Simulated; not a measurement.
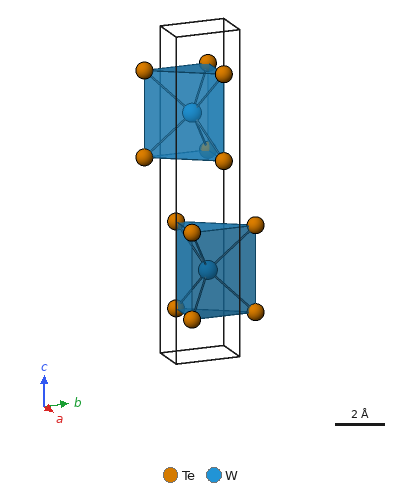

Fig. 1: The structure as given in the input (polyhedral view of the cell of the calculation, seen slightly off an axis; polyhedra are completed across the faces of the cell). An atom can appear more than once, as a periodic image.

# Run report: WTe2, geometry relaxation (part 1 of 2)

The run: geometry relaxation of WTe2 (P6₃/mmc, 6 atoms in the cell). Method and program: DFT, PBE, dispersion d3bj, plane waves, PAW, no spin polarisation.

The structure derives from a Materials Project entry. Some settings of this run were made unusual or wrong on purpose.

### What the program printed
```
The last accepted step is kept in [file] (removed where the run ends without a failure and the disk answers)
band count auto-derived: 62 (N_el = 92.0; filled up to band 46; 56 by the electrons, moments and atoms)
Engine: dft, x86_64-unknown-linux-gnu
Pseudopotentials: kind: paw
Pseudopotential: Te, paw, valence charge 16, recommended cutoff 420 eV (normal), Te.paw
Pseudopotential: W, paw, valence charge 14, recommended cutoff 420 eV (normal), W.paw
Functional definition: PBE
  parameter kappa = 0.804
  parameter beta = 0.06672455060314922
  exchange = pbe_x(kappa = kappa, mu = beta*pi^2/3)
  correlation = pbe_c(beta = beta)
Crystal: 6 atoms, lattice volume = 145.786 Å³
Basis set: ecut = 420 eV, 2835 PW (Γ), exchange–correlation on 48×48×192 points (8 copies of the dense FFT grid, shifted against one another)
Bands: 62, of which v1, the nominal top of the filled ones, is band 46 counted from 1 (45 counted from 0)
Symmetry: 24 space group operations
Space group: P63/mmc (ITA 194), of the structure as read, at distance tolerance 5.3e-5 Å
k-points: 38 of 288
Non-local potential: Te, projectors of the file, l = 0: 2, l = 1: 2, l = 2: 2, l = 3: 2
Non-local potential: W, projectors of the file, l = 0: 3, l = 1: 2, l = 2: 2, l = 3: 1
PAW form: soft (Blöchl's): semilocal exchange-correlation on the pseudo side does not see the compensation charge
PAW one-centre angular grid: Te, 590 points (default); XC on 64 Gauss nodes
PAW one-centre angular grid: W, 590 points (default); XC on 64 Gauss nodes
Initial density: superposition of atomic densities (neutral atoms: chi_scale 0, normalization atom), corrected by the library's trained network
Initial wavefunctions: pseudopotential atomic-orbital guess
Functional: x = pbe(κ = 0.804, μ = 0.2195149727645171), c = pbe(β = 0.06672455060314922)
SCF iter   1: F=—  HF=-48693.237162 eV  |F-HF|=—  |Δ(HF+E_count)|=         —  Δρ=4.04e-3  dr2=1.05e-2  ethr=1.77e-3  ⟨swp⟩=6.8  Hψ=10502  notcnv=0
preconditioner: auto → LDOS  [metal: Δε(μ)=0.770 eV  Ē_g=9.499 eV  σ=1.000 eV  W_gap=0.41  n_scr=52 (ndim 8)  ℏωp=18.5 eV  f_vac=0.013  D(μ)=1.90/eV (n_scr^D=6)  β→1.0]
SCF iter   2: F=—  HF=-48693.249184 eV  |F-HF|=—  |Δ(HF+E_count)|=   1.20e-2  Δρ=1.16e-3  dr2=2.99e-3  ethr=1.14e-5  ⟨swp⟩=2.3  Hψ=4411  notcnv=0
preconditioner: auto → Kerker (q_TF=auto, 2.527 Å⁻¹)  [metal: Δε(μ)=0.773 eV  Ē_g=9.512 eV  σ=1.000 eV  W_gap=0.42  n_scr=52 (ndim 8)  ℏωp=18.5 eV  f_vac=0.010  D(μ)=1.88/eV (n_scr^D=6)  β→0.5]
SCF iter   3: F=—  HF=-48693.248078 eV  |F-HF|=—  |Δ(HF+E_count)|=   1.11e-3  Δρ=5.61e-4  dr2=4.91e-4  ethr=3.25e-6  ⟨swp⟩=3.0  Hψ=4535  notcnv=0
SCF iter   4: F=—  HF=-48693.248317 eV  |F-HF|=—  |Δ(HF+E_count)|=   2.38e-4  Δρ=1.74e-4  dr2=9.77e-5  ethr=5.34e-7  ⟨swp⟩=2.0  Hψ=2715  notcnv=0
SCF iter   5: F=—  HF=-48693.248333 eV  |F-HF|=—  |Δ(HF+E_count)|=   1.60e-5  Δρ=4.08e-5  dr2=6.33e-6  ethr=1.06e-7  ⟨swp⟩=2.0  Hψ=2801  notcnv=0
SCF iter   6: F=—  HF=-48693.248336 eV  |F-HF|=—  |Δ(HF+E_count)|=   2.98e-6  Δρ=1.50e-5  dr2=4.91e-7  ethr=6.88e-9  ⟨swp⟩=2.5  Hψ=3641  notcnv=0
SCF iter   7: F=-48693.248336 eV  HF=-48693.248336 eV  |F-HF|=5.82e-10  |Δ(HF+E_count)|=   3.19e-7  Δρ=3.77e-6  dr2=3.33e-8  ethr=1.09e-10  ⟨swp⟩=11.3  Hψ=10391  notcnv=0
SCF 1 converged in 7 iterations: F = -48693.248336 eV  dr2 = 3.33e-8
  greatest PAW one-centre occupation: 0.999 electrons in one spin orbital (limit 2), on the W atom at site 5 (counted from 0), in its partial waves of l = 0
relax step   1: F+E_penalty+E_count = -48693.24833589 eV  Δ(F+E_penalty+E_count) = +0.000e0 eV  max|allowed force component| = 1.514e-1 eV/Å  Δτ_max = 0.0000 Å  P = +0.665 GPa  Ω = 145.786 Å³  (7 SCF iters, dr2 threshold 1.00e-7 eV, accepted)
Crystal: 6 atoms, lattice volume = 144.095 Å³
Basis set: ecut = 420 eV, 2787 PW (Γ), exchange–correlation on 48×48×192 points (8 copies of the dense FFT grid, shifted against one another)
Initial density: handed on by an earlier stage of this run
Initial wavefunctions: those handed on with the density
iter 1 solved again at ethr=6.32e-5 eV; its pass at ethr=3.10e-3 eV (dr2=5.81e-2 eV) is discarded
SCF iter   1: F=—  HF=-48693.225180 eV  |F-HF|=—  |Δ(HF+E_count)|=         —  Δρ=4.13e-3  dr2=5.39e-2  ethr=6.32e-5  ⟨swp⟩=2.2  Hψ=10914  notcnv=0
preconditioner: auto → Kerker (q_TF=auto, 2.532 Å⁻¹)  [metal: Δε(μ)=0.617 eV  Ē_g=9.432 eV  σ=1.000 eV  W_gap=0.34  n_scr=52 (ndim 8)  ℏωp=18.6 eV  f_vac=0.003  D(μ)=2.02/eV (n_scr^D=6)]
SCF iter   2: F=—  HF=-48693.221169 eV  |F-HF|=—  |Δ(HF+E_count)|=   4.01e-3  Δρ=2.54e-3  dr2=2.28e-2  ethr=5.86e-5  ⟨swp⟩=1.0  Hψ=2356  notcnv=0
SCF iter   3: F=—  HF=-48693.218385 eV  |F-HF|=—  |Δ(HF+E_count)|=   2.78e-3  Δρ=2.61e-4  dr2=1.58e-4  ethr=2.48e-5  ⟨swp⟩=1.6  Hψ=2406  notcnv=0
SCF iter   4: F=—  HF=-48693.218380 eV  |F-HF|=—  |Δ(HF+E_count)|=   4.90e-6  Δρ=7.82e-5  dr2=1.90e-5  ethr=1.72e-7  ⟨swp⟩=2.4  Hψ=3625  notcnv=0
SCF iter   5: F=—  HF=-48693.218379 eV  |F-HF|=—  |Δ(HF+E_count)|=   1.05e-6  Δρ=2.53e-5  dr2=2.08e-6  ethr=2.06e-8  ⟨swp⟩=2.6  Hψ=3643  notcnv=0
SCF iter   6: F=-48693.218379 eV  HF=-48693.218379 eV  |F-HF|=6.44e-8  |Δ(HF+E_count)|=   1.17e-7  Δρ=8.27e-6  dr2=2.00e-7  ethr=6.52e-10  ⟨swp⟩=7.7  Hψ=9680  notcnv=0
SCF 2 converged in 6 iterations: F = -48693.218379 eV  dr2 = 2.00e-7
relax step   2: F+E_penalty+E_count = -48693.21837898 eV  Δ(F+E_penalty+E_count) = +2.996e-2 eV  max|allowed force component| = 4.660e-1 eV/Å  Δτ_max = 0.0638 Å  P = -1.563 GPa  Ω = 144.095 Å³  energy of the carried Pulay correction = +3.885e-4 eV  (6 SCF iters, dr2 threshold 6.00e-7 eV, rejected (line search))
Crystal: 6 atoms, lattice volume = 145.707 Å³
iter 1 solved again at ethr=2.96e-5 eV; its pass at ethr=3.10e-3 eV (dr2=2.73e-2 eV) is discarded
SCF iter   1: F=—  HF=-48693.256196 eV  |F-HF|=—  |Δ(HF+E_count)|=         —  Δρ=3.10e-3  dr2=2.94e-2  ethr=2.96e-5  ⟨swp⟩=2.2  Hψ=10796  notcnv=0
preconditioner: auto → Kerker (q_TF=auto, 2.527 Å⁻¹)  [metal: Δε(μ)=0.750 eV  Ē_g=9.469 eV  σ=1.000 eV  W_gap=0.40  n_scr=52 (ndim 8)  ℏωp=18.5 eV  f_vac=0.007  D(μ)=1.95/eV (n_scr^D=6)]
SCF iter   2: F=—  HF=-48693.253940 eV  |F-HF|=—  |Δ(HF+E_count)|=   2.26e-3  Δρ=1.90e-3  dr2=1.23e-2  ethr=2.96e-5  ⟨swp⟩=1.0  Hψ=2356  notcnv=0
SCF iter   3: F=—  HF=-48693.252386 eV  |F-HF|=—  |Δ(HF+E_count)|=   1.55e-3  Δρ=1.93e-4  dr2=1.06e-4  ethr=1.34e-5  ⟨swp⟩=1.5  Hψ=2403  notcnv=0
SCF iter   4: F=—  HF=-48693.252390 eV  |F-HF|=—  |Δ(HF+E_count)|=   3.63e-6  Δρ=5.95e-5  dr2=1.09e-5  ethr=1.15e-7  ⟨swp⟩=2.2  Hψ=3234  notcnv=0
SCF iter   5: F=—  HF=-48693.252363 eV  |F-HF|=—  |Δ(HF+E_count)|=   2.65e-5  Δρ=1.97e-5  dr2=1.36e-6  ethr=1.19e-8  ⟨swp⟩=2.8  Hψ=4012  notcnv=0
SCF iter   6: F=—  HF=-48693.252350 eV  |F-HF|=—  |Δ(HF+E_count)|=   1.30e-5  Δρ=6.73e-6  dr2=1.74e-7  ethr=1.48e-9  ⟨swp⟩=2.0  Hψ=2923  notcnv=0
SCF iter   7: F=—  HF=-48693.252350 eV  |F-HF|=—  |Δ(HF+E_count)|=   1.06e-8  Δρ=2.23e-6  dr2=1.64e-8  ethr=1.89e-10  ⟨swp⟩=2.0  Hψ=2788  notcnv=0
SCF iter   8: F=—  HF=-48693.252350 eV  |F-HF|=—  |Δ(HF+E_count)|=   2.02e-9  Δρ=7.63e-7  dr2=1.66e-9  ethr=1.78e-11  ⟨swp⟩=2.0  Hψ=3073  notcnv=0
SCF iter   9: F=—  HF=-48693.252350 eV  |F-HF|=—  |Δ(HF+E_count)|=  6.55e-10  Δρ=2.09e-7  dr2=9.57e-11  ethr=1.80e-12  ⟨swp⟩=2.0  Hψ=3080  notcnv=0
SCF iter  10: F=-48693.252350 eV  HF=-48693.252350 eV  |F-HF|=0.00e0  |Δ(HF+E_count)|=  5.09e-11  Δρ=7.84e-8  dr2=1.11e-11  ethr=1.00e-12  ⟨swp⟩=5.2  Hψ=7193  notcnv=0
SCF 3 converged in 10 iterations: F = -48693.252350 eV  dr2 = 1.11e-11
relax step   3: F+E_penalty+E_count = -48693.25235018 eV  Δ(F+E_penalty+E_count) = -4.014e-3 eV  max|allowed force component| = 8.843e-3 eV/Å  Δτ_max = 0.0147 Å  P = -0.078 GPa  Ω = 145.707 Å³  energy of the carried Pulay correction = +1.822e-5 eV  (10 SCF iters, accepted)
Crystal: 6 atoms, lattice volume = 145.495 Å³
Basis set: ecut = 420 eV, 2823 PW (Γ), exchange–correlation on 48×48×192 points (8 copies of the dense FFT grid, shifted against one another)
iter 1 solved again at ethr=2.03e-8 eV; its pass at ethr=3.10e-3 eV (dr2=1.87e-5 eV) is discarded
SCF iter   1: F=—  HF=-48693.252480 eV  |F-HF|=—  |Δ(HF+E_count)|=         —  Δρ=8.92e-5  dr2=1.80e-5  ethr=2.03e-8  ⟨swp⟩=4.0  Hψ=11172  notcnv=0
preconditioner: auto → Kerker (q_TF=auto, 2.528 Å⁻¹)  [metal: Δε(μ)=0.742 eV  Ē_g=9.480 eV  σ=1.000 eV  W_gap=0.40  n_scr=52 (ndim 8)  ℏωp=18.5 eV  f_vac=0.007  D(μ)=1.93/eV (n_scr^D=6)]
SCF iter   2: F=—  HF=-48693.252454 eV  |F-HF|=—  |Δ(HF+E_count)|=   2.65e-5  Δρ=5.30e-5  dr2=6.64e-6  ethr=1.96e-8  ⟨swp⟩=1.0  Hψ=2356  notcnv=0
SCF iter   3: F=—  HF=-48693.252453 eV  |F-HF|=—  |Δ(HF+E_count)|=   7.52e-7  Δρ=9.51e-6  dr2=3.09e-7  ethr=7.22e-9  ⟨swp⟩=1.7  Hψ=2434  notcnv=0
SCF iter   4: F=—  HF=-48693.252453 eV  |F-HF|=—  |Δ(HF+E_count)|=   1.90e-8  Δρ=4.16e-6  dr2=5.35e-8  ethr=3.36e-10  ⟨swp⟩=2.0  Hψ=2777  notcnv=0
iter 5 did not close the SCF: its close was put off for the readings that it lacked (scf_convergence_deferred on its scf_iter line)
SCF iter   5: F=-48693.252453 eV  HF=-48693.252453 eV  |F-HF|=1.33e-9  |Δ(HF+E_count)|=   1.15e-8  Δρ=1.34e-6  dr2=7.25e-9  ethr=5.82e-11  ⟨swp⟩=2.0  Hψ=2978  notcnv=0
SCF iter   6: F=-48693.252453 eV  HF=-48693.252453 eV  |F-HF|=1.09e-10  |Δ(HF+E_count)|=   2.11e-9  Δρ=3.65e-7  dr2=4.33e-10  ethr=7.88e-12  ⟨swp⟩=2.1  Hψ=6198  notcnv=0
SCF 4 converged in 6 iterations: F = -48693.252453 eV  dr2 = 4.33e-10
relax step   4: F+E_penalty+E_count = -48693.25245285 eV  Δ(F+E_penalty+E_count) = -1.027e-4 eV  max|allowed force component| = 1.373e-3 eV/Å  Δτ_max = 0.0015 Å  P = +0.011 GPa  Ω = 145.495 Å³  energy of the carried Pulay correction = +6.671e-5 eV  (6 SCF iters, dr2 threshold 4.97e-8 eV, accepted)
Initial wavefunctions: pseudopotential atomic-orbital guess (no wavefunctions were taken with the density)
iter 1 solved again at ethr=2.26e-7 eV; its pass at ethr=3.10e-3 eV (dr2=2.07e-4 eV) is discarded
SCF iter   1: F=—  HF=-48693.252401 eV  |F-HF|=—  |Δ(HF+E_count)|=         —  Δρ=7.72e-6  dr2=1.22e-8  ethr=2.26e-7  ⟨swp⟩=4.6  Hψ=16802  notcnv=0
eigensolver tolerance schedule: the retry pair's looser diagonalisation over-reported the residual by 16951.02 of it (diagonalisation noise at an unbounded share of the residual, at the tolerance the schedule requests for it); recorded, not acted on — ethr = c·dr2/N_el stays at c = 1.0e-1
SCF iter   2: F=—  HF=-48693.252368 eV  |F-HF|=—  |Δ(HF+E_count)|=   3.26e-5  Δρ=4.01e-6  dr2=3.24e-9  ethr=1.33e-11  ⟨swp⟩=3.9  Hψ=5385  notcnv=0
SCF iter   3: F=—  HF=-48693.252368 eV  |F-HF|=—  |Δ(HF+E_count)|=   5.20e-9  Δρ=6.67e-7  dr2=1.72e-10  ethr=3.52e-12  ⟨swp⟩=2.7  Hψ=4317  notcnv=0
iter 4 did not close the SCF: its close was put off for the readings that it lacked (scf_convergence_deferred on its scf_iter line)
SCF iter   4: F=-48693.252368 eV  HF=-48693.252368 eV  |F-HF|=1.46e-11  |Δ(HF+E_count)|=  1.67e-10  Δρ=9.68e-8  dr2=2.58e-11  ethr=1.00e-12  ⟨swp⟩=1.0  Hψ=2356  notcnv=0
iter 5 did not close the SCF: its close was put off for the readings that it lacked (scf_convergence_deferred on its scf_iter line)
SCF iter   5: F=-48693.252368 eV  HF=-48693.252368 eV  |F-HF|=7.28e-12  |Δ(HF+E_count)|=  1.46e-11  Δρ=3.50e-8  dr2=5.69e-12  ethr=1.00e-12  ⟨swp⟩=1.0  Hψ=2356  notcnv=0
iter 6 did not close the SCF: its close was put off for the readings that it lacked (scf_convergence_deferred on its scf_iter line)
SCF iter   6: F=-48693.252368 eV  HF=-48693.252368 eV  |F-HF|=1.46e-11  |Δ(HF+E_count)|=  1.46e-11  Δρ=1.39e-8  dr2=8.22e-13  ethr=1.00e-12  ⟨swp⟩=1.0  Hψ=2356  notcnv=0
iter 7 did not close the SCF: its close was put off for the readings that it lacked (scf_convergence_deferred on its scf_iter line)
SCF iter   7: F=-48693.252368 eV  HF=-48693.252368 eV  |F-HF|=7.28e-12  |Δ(HF+E_count)|=  1.46e-11  Δρ=5.14e-9  dr2=6.22e-14  ethr=1.00e-12  ⟨swp⟩=1.0  Hψ=2356  notcnv=0
SCF iter   8: F=-48693.252368 eV  HF=-48693.252368 eV  |F-HF|=1.46e-11  |Δ(HF+E_count)|=    0.00e0  Δρ=1.34e-9  dr2=3.64e-15  ethr=1.00e-12  ⟨swp⟩=2.0  Hψ=5461  notcnv=0
SCF 5 converged in 8 iterations: F = -48693.252368 eV  dr2 = 3.64e-15
relax step   5: F+E_penalty+E_count = -48693.25236827 eV  Δ(F+E_penalty+E_count) = +8.458e-5 eV  max|allowed force component| = 1.371e-3 eV/Å  Δτ_max = 0.0000 Å  P = +0.011 GPa  Ω = 145.495 Å³  stress off target by 1.69e-2 GPa  SCF on the basis re-selected at this cell (its energy is not comparable with the rows above)  (8 SCF iters)
```

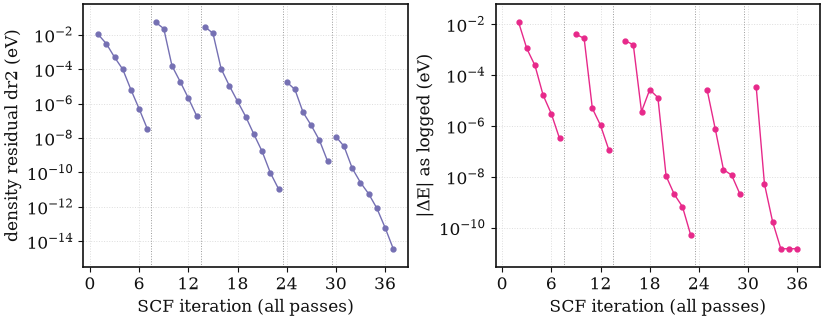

Fig. 2: Convergence of the self-consistent field: density residual dr2 and size of the energy change against the SCF iteration. The dotted lines part the SCF passes of the relaxation: geometry steps, rejected trials and re-solves on a re-selected basis. The 5 passes take 6 to 10 iterations each, 37 in all.

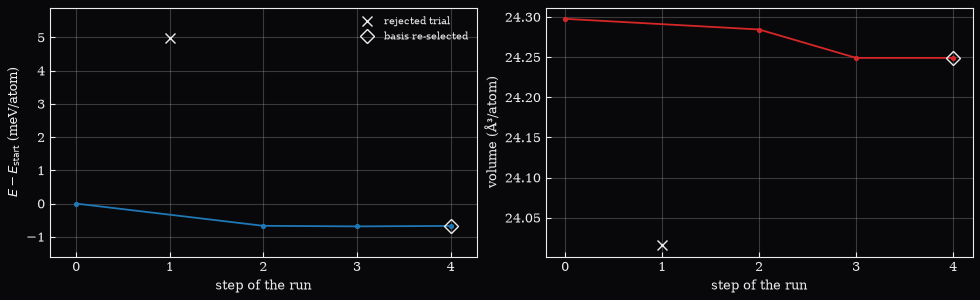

Fig. 3: Progress of the relaxation, step by step (the first geometry is step 0 here and step 1 in the log).
